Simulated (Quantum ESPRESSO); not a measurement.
PbF2: band-structure run (part 1 of 2)

The run: band-structure run of PbF2 (Fm-3m, 3 atoms in the cell). Method and program: Kohn-Sham DFT of a periodic cell, LDA, GBRV 1.5 LDA, no spin polarisation (Quantum ESPRESSO 7.5).

The structure derives from an entry of the Crystallography Open Database.

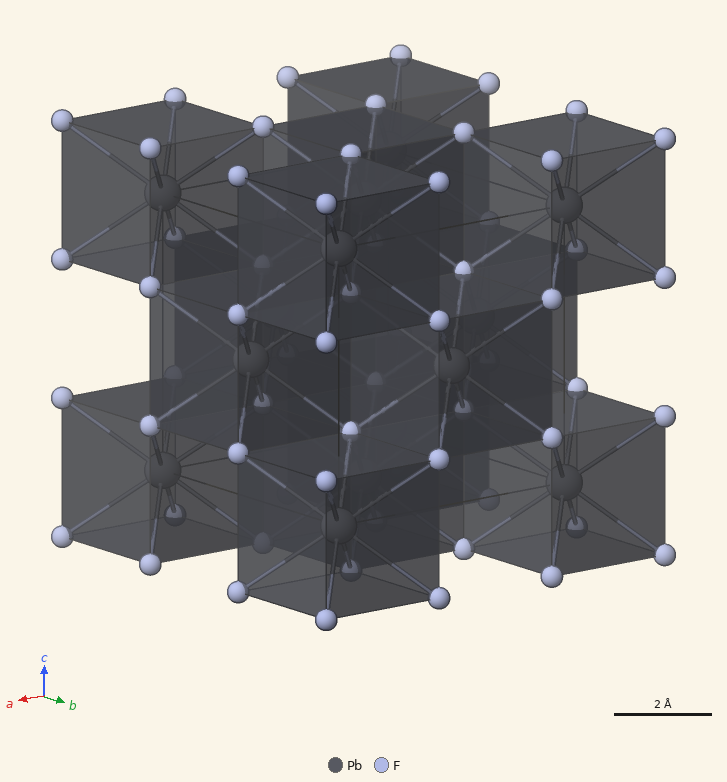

**Figure 1.** The input geometry (polyhedral view of the cell 4 times as large as that of the calculation, set on its symmetry axes, seen at an oblique angle; polyhedra are completed across the faces of the cell).

Input file:
```
&CONTROL
  calculation = 'scf'
  prefix = 'pwscf'
  outdir = './tmp'
  pseudo_dir = './pseudo'
  tprnfor = .true.
  tstress = .true.
  disk_io = 'low'
/
&SYSTEM
  ibrav = 0
  nat = 3
  ntyp = 2
  ecutwfc = 45
  ecutrho = 360
  nbnd = 21
  occupations = 'smearing'
  smearing = 'fd'
  degauss = 0.00367493
/
&ELECTRONS
  conv_thr = 6d-10
  electron_maxstep = 120
  mixing_beta = 0.5
/
ATOMIC_SPECIES
Pb   207.2000 pb_lda_v1.uspp.F.UPF
F     18.9984 f_lda_v1.4.uspp.F.UPF
CELL_PARAMETERS angstrom
   0.0000000000    2.9636600000    2.9636600000
   2.9636600000    0.0000000000    2.9636600000
   2.9636600000    2.9636600000    0.0000000000
ATOMIC_POSITIONS crystal
Pb     0.0000000000    0.0000000000    0.0000000000
F      0.7500000000    0.7500000000    0.7500000000
F      0.2500000000    0.2500000000    0.2500000000
K_POINTS automatic
8 8 8 0 0 0
```

File bands.in:
```
&CONTROL
  calculation = 'bands'
  prefix = 'pwscf'
  outdir = './tmp'
  pseudo_dir = './pseudo'
  disk_io = 'low'
  verbosity = 'high'
/
&SYSTEM
  ibrav = 0
  nat = 3
  ntyp = 2
  ecutwfc = 45
  ecutrho = 360
  nbnd = 21
  occupations = 'smearing'
  smearing = 'fd'
  degauss = 0.00367493
/
&ELECTRONS
  conv_thr = 1d-08
  electron_maxstep = 120
  mixing_beta = 0.5
  diago_full_acc = .true.
  startingwfc = 'random'
/
ATOMIC_SPECIES
Pb   207.2000 pb_lda_v1.uspp.F.UPF
F     18.9984 f_lda_v1.4.uspp.F.UPF
CELL_PARAMETERS angstrom
   0.0000000000    2.9636600000    2.9636600000
   2.9636600000    0.0000000000    2.9636600000
   2.9636600000    2.9636600000    0.0000000000
ATOMIC_POSITIONS crystal
Pb     0.0000000000    0.0000000000    0.0000000000
F      0.7500000000    0.7500000000    0.7500000000
F      0.2500000000    0.2500000000    0.2500000000
K_POINTS crystal
60
 0.0000000000  0.0000000000  0.0000000000 1
 0.0625000000  0.0000000000  0.0625000000 1
 0.1250000000  0.0000000000  0.1250000000 1
 0.1875000000  0.0000000000  0.1875000000 1
 0.2500000000  0.0000000000  0.2500000000 1
 0.3125000000  0.0000000000  0.3125000000 1
 0.3750000000  0.0000000000  0.3750000000 1
 0.4375000000  0.0000000000  0.4375000000 1
 0.5000000000  0.0000000000  0.5000000000 1
 0.5000000000  0.0625000000  0.5625000000 1
 0.5000000000  0.1250000000  0.6250000000 1
 0.5000000000  0.1875000000  0.6875000000 1
 0.5000000000  0.2500000000  0.7500000000 1
 0.4375000000  0.3125000000  0.7500000000 1
 0.3750000000  0.3750000000  0.7500000000 1
 0.3375000000  0.3375000000  0.6750000000 1
 0.3000000000  0.3000000000  0.6000000000 1
 0.2625000000  0.2625000000  0.5250000000 1
 0.2250000000  0.2250000000  0.4500000000 1
 0.1875000000  0.1875000000  0.3750000000 1
 0.1500000000  0.1500000000  0.3000000000 1
 0.1125000000  0.1125000000  0.2250000000 1
 0.0750000000  0.0750000000  0.1500000000 1
 0.0375000000  0.0375000000  0.0750000000 1
 0.0000000000  0.0000000000  0.0000000000 1
 0.0625000000  0.0625000000  0.0625000000 1
 0.1250000000  0.1250000000  0.1250000000 1
 0.1875000000  0.1875000000  0.1875000000 1
 0.2500000000  0.2500000000  0.2500000000 1
 0.3125000000  0.3125000000  0.3125000000 1
 0.3750000000  0.3750000000  0.3750000000 1
 0.4375000000  0.4375000000  0.4375000000 1
 0.5000000000  0.5000000000  0.5000000000 1
 0.5250000000  0.4500000000  0.5250000000 1
 0.5500000000  0.4000000000  0.5500000000 1
 0.5750000000  0.3500000000  0.5750000000 1
 0.6000000000  0.3000000000  0.6000000000 1
 0.6250000000  0.2500000000  0.6250000000 1
 0.5833333333  0.2500000000  0.6666666667 1
 0.5416666667  0.2500000000  0.7083333333 1
 0.5000000000  0.2500000000  0.7500000000 1
 0.5000000000  0.2857142857  0.7142857143 1
 0.5000000000  0.3214285714  0.6785714286 1
 0.5000000000  0.3571428571  0.6428571429 1
 0.5000000000  0.3928571429  0.6071428571 1
 0.5000000000  0.4285714286  0.5714285714 1
 0.5000000000  0.4642857143  0.5357142857 1
 0.5000000000  0.5000000000  0.5000000000 1
 0.4821428571  0.4821428571  0.5357142857 1
 0.4642857143  0.4642857143  0.5714285714 1
 0.4464285714  0.4464285714  0.6071428571 1
 0.4285714286  0.4285714286  0.6428571429 1
 0.4107142857  0.4107142857  0.6785714286 1
 0.3928571429  0.3928571429  0.7142857143 1
 0.3750000000  0.3750000000  0.7500000000 1
 0.6250000000  0.2500000000  0.6250000000 1
 0.5937500000  0.1875000000  0.5937500000 1
 0.5625000000  0.1250000000  0.5625000000 1
 0.5312500000  0.0625000000  0.5312500000 1
 0.5000000000  0.0000000000  0.5000000000 1
```

Run on 2 threads of Arm Neoverse V2, 24 GiB of memory available, shared host.

Launch command:
```bash
OMP_NUM_THREADS=1 mpirun -n 2 pw.x -nk 2 -in pw.in > pw.out
OMP_NUM_THREADS=1 mpirun -n 2 pw.x -nk 2 -in bands.in > bands.out
```

Output:
```
This program is part of the open-source Quantum ESPRESSO suite
     for quantum simulation of materials; please cite
         "P. Giannozzi et al., J. Phys.:Condens. Matter 21 395502 (2009);
         "P. Giannozzi et al., J. Phys.:Condens. Matter 29 465901 (2017);
         "P. Giannozzi et al., J. Chem. Phys. 152 154105 (2020);
          URL
     in publications or presentations arising from this work. More details at

     Message from routine setup:
     using ibrav=0 with symmetry is DISCOURAGED, use correct ibrav instead

     K-points division:     npool     =       2
     Subspace diagonalization in iterative solution of the eigenvalue problem:
     a serial algorithm will be used

     G-vector sticks info
     --------------------
     sticks:   dense  smooth     PW     G-vecs:    dense   smooth      PW
     Sum        1555     769    241                40677    14331    2421

     Using Slab Decomposition

     bravais-lattice index     =            0
     lattice parameter (alat)  =       7.9203  a.u.
     unit-cell volume          =     351.3272 (a.u.)^3
     number of atoms/cell      =            3
     number of atomic types    =            2
     number of electrons       =        28.00
     number of Kohn-Sham states=           21
     kinetic-energy cutoff     =      45.0000  Ry
     charge density cutoff     =     360.0000  Ry
     scf convergence threshold =      6.0E-10
     mixing beta               =       0.5000
     number of iterations used =            8  plain     mixing
     Exchange-correlation=  SLA  PZ   NOGX NOGC
                           (   1   1   0   0   0   0   0)

     celldm(1)=   7.920311  celldm(2)=   0.000000  celldm(3)=   0.000000
     celldm(4)=   0.000000  celldm(5)=   0.000000  celldm(6)=   0.000000

     crystal axes: (cart. coord. in units of alat)
               a(1) = (   0.000000   0.707107   0.707107 )
               a(2) = (   0.707107   0.000000   0.707107 )
               a(3) = (   0.707107   0.707107   0.000000 )

     reciprocal axes: (cart. coord. in units 2 pi/alat)
               b(1) = ( -0.707107  0.707107  0.707107 )
               b(2) = (  0.707107 -0.707107  0.707107 )
               b(3) = (  0.707107  0.707107 -0.707107 )

     PseudoPot. # 1 for Pb read from file:
     pb_lda_v1.uspp.F.UPF
     Pseudo is Ultrasoft + core correction, Zval = 14.0
     Generated by new atomic code, or converted to UPF format
     Using radial grid of  899 points,  6 beta functions with:
                l(1) =   0
                l(2) =   0
                l(3) =   1
                l(4) =   1
                l(5) =   2
                l(6) =   2
     Q(r) pseudized with  6 coefficients,  rinner =    1.000   1.000   1.000
                                                       1.000   1.000

     PseudoPot. # 2 for F  read from file:
     f_lda_v1.4.uspp.F.UPF
     Pseudo is Ultrasoft, Zval =  7.0
     Generated by new atomic code, or converted to UPF format
     Using radial grid of  799 points,  4 beta functions with:
                l(1) =   0
                l(2) =   0
                l(3) =   1
                l(4) =   1
     Q(r) pseudized with  8 coefficients,  rinner =    0.950   0.950   0.950

     atomic species   valence    mass     pseudopotential
     Pb               14.00   207.20000     Pb( 1.00)
     F                 7.00    18.99840     F ( 1.00)

     48 Sym. Ops., with inversion, found

   Cartesian axes

     site n.     atom                  positions (alat units)
         1        Pb     tau(   1) = (   0.0000000   0.0000000   0.0000000  )
         2        F      tau(   2) = (   1.0606602   1.0606602   1.0606602  )
         3        F      tau(   3) = (   0.3535534   0.3535534   0.3535534  )

     number of k points=    29  Fermi-Dirac smearing, width (Ry)=  0.0037
                       cart. coord. in units 2pi/alat
        k(    1) = (   0.0000000   0.0000000   0.0000000), wk =   0.0039062
        k(    2) = (   0.0883883   0.0883883  -0.0883883), wk =   0.0312500
        k(    3) = (   0.1767767   0.1767767  -0.1767767), wk =   0.0312500
        k(    4) = (   0.2651650   0.2651650  -0.2651650), wk =   0.0312500
        k(    5) = (  -0.3535534  -0.3535534   0.3535534), wk =   0.0156250
        k(    6) = (   0.1767767   0.0000000   0.0000000), wk =   0.0234375
        k(    7) = (   0.2651650   0.0883883  -0.0883883), wk =   0.0937500
        k(    8) = (   0.3535534   0.1767767  -0.1767767), wk =   0.0937500
        k(    9) = (  -0.2651650  -0.4419417   0.4419417), wk =   0.0937500
        k(   10) = (  -0.1767767  -0.3535534   0.3535534), wk =   0.0937500
        k(   11) = (  -0.0883883  -0.2651650   0.2651650), wk =   0.0937500
        k(   12) = (   0.0000000  -0.1767767   0.1767767), wk =   0.0468750
        k(   13) = (   0.3535534   0.0000000   0.0000000), wk =   0.0234375
        k(   14) = (   0.4419417   0.0883883  -0.0883883), wk =   0.0937500
        k(   15) = (  -0.1767767  -0.5303301   0.5303301), wk =   0.0937500
        k(   16) = (  -0.0883883  -0.4419417   0.4419417), wk =   0.0937500
        k(   17) = (   0.0000000  -0.3535534   0.3535534), wk =   0.0468750
        k(   18) = (   0.5303301  -0.0000000   0.0000000), wk =   0.0234375
        k(   19) = (  -0.0883883  -0.6187184   0.6187184), wk =   0.0937500
        k(   20) = (   0.0000000  -0.5303301   0.5303301), wk =   0.0468750
        k(   21) = (  -0.7071068   0.0000000   0.0000000), wk =   0.0117188
        k(   22) = (   0.3535534   0.1767767   0.0000000), wk =   0.0937500
        k(   23) = (  -0.2651650  -0.4419417   0.6187184), wk =   0.1875000
        k(   24) = (  -0.1767767  -0.3535534   0.5303301), wk =   0.0937500
        k(   25) = (  -0.1767767  -0.5303301   0.7071068), wk =   0.0937500
        k(   26) = (  -0.0883883  -0.4419417   0.6187184), wk =   0.1875000
        k(   27) = (   0.0000000  -0.3535534   0.5303301), wk =   0.0937500
        k(   28) = (  -0.7071068   0.1767767  -0.0000000), wk =   0.0468750
        k(   29) = (  -0.7071068   0.3535534   0.0000000), wk =   0.0234375

     Dense  grid:    40677 G-vectors     FFT dimensions: (  48,  48,  48)

     Smooth grid:    14331 G-vectors     FFT dimensions: (  36,  36,  36)

     Check: negative core charge=   -0.000003

     Initial potential from superposition of free atoms

     starting charge      27.9982, renormalised to      28.0000

     negative rho (up, down):  1.549E-02 0.000E+00
     Starting wfcs are   17 randomized atomic wfcs +    4 random wfcs

     Self-consistent Calculation

     iteration #  1     ecut=    45.00 Ry     beta= 0.50
     Davidson diagonalization with overlap
     ethr =  1.00E-02,  avg # of iterations =  4.9

     negative rho (up, down):  1.391E-02 0.000E+00

     total energy              =    -261.18735308 Ry
     estimated scf accuracy    <       0.43221787 Ry

     iteration #  2     ecut=    45.00 Ry     beta= 0.50
     Davidson diagonalization with overlap
     ethr =  1.54E-03,  avg # of iterations =  2.0

     negative rho (up, down):  1.401E-02 0.000E+00

     total energy              =    -261.30523276 Ry
     estimated scf accuracy    <       0.16655100 Ry

     iteration #  3     ecut=    45.00 Ry     beta= 0.50
     Davidson diagonalization with overlap
     ethr =  5.95E-04,  avg # of iterations =  2.0

     negative rho (up, down):  1.343E-02 0.000E+00

     total energy              =    -261.33538382 Ry
     estimated scf accuracy    <       0.00492099 Ry

     iteration #  4     ecut=    45.00 Ry     beta= 0.50
     Davidson diagonalization with overlap
     c_bands:  1 eigenvalues not converged
     ethr =  1.76E-05,  avg # of iterations =  8.6

     negative rho (up, down):  1.363E-02 0.000E+00

     total energy              =    -261.33588302 Ry
     estimated scf accuracy    <       0.00048164 Ry

     iteration #  5     ecut=    45.00 Ry     beta= 0.50
     Davidson diagonalization with overlap
     ethr =  1.72E-06,  avg # of iterations =  7.6

     negative rho (up, down):  1.365E-02 0.000E+00

     total energy              =    -261.33600505 Ry
     estimated scf accuracy    <       0.00005949 Ry

     iteration #  6     ecut=    45.00 Ry     beta= 0.50
     Davidson diagonalization with overlap
     ethr =  2.12E-07,  avg # of iterations =  2.8

     negative rho (up, down):  1.370E-02 0.000E+00

     total energy              =    -261.33601857 Ry
     estimated scf accuracy    <       0.00002423 Ry
```

Run time: the LDA band structure behind this (3 atoms in its input) took 54 s on 2 MPI ranks of Arm Neoverse V2. The machine was shared with other jobs.
